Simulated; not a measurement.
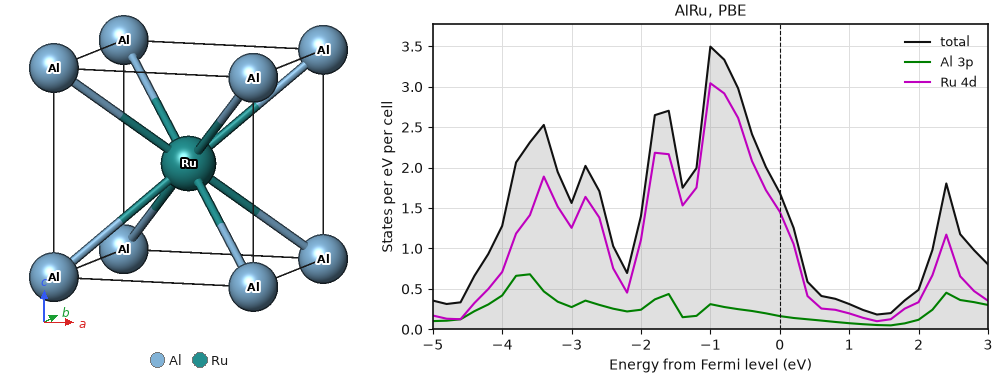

Density of states of AlRu, space group Pm-3m, 2 atoms in the cell, beside the structure. Level of theory: DFT, PBE, all-electron LAPW, scalar-relativistic, no spin polarisation, 12×12×12 k mesh. Energies are counted from the Fermi level. The partial curves are projected on atomic shells.

It is a metal. The density of states at the Fermi level isn't well fixed here: it changes fast, and within 0.3 eV it runs from 0.92 to 2.2 per eV and cell. By projected weight, the states within 0.3 eV of the Fermi level are Ru 4d (85 %). The tallest peak in the window is at −1.0 eV; by projected weight it is Ru 4d (90 %).

The run behind this (2 atoms in its input) took 16 s of wall time on one thread (processor not recorded). The program was a development build.
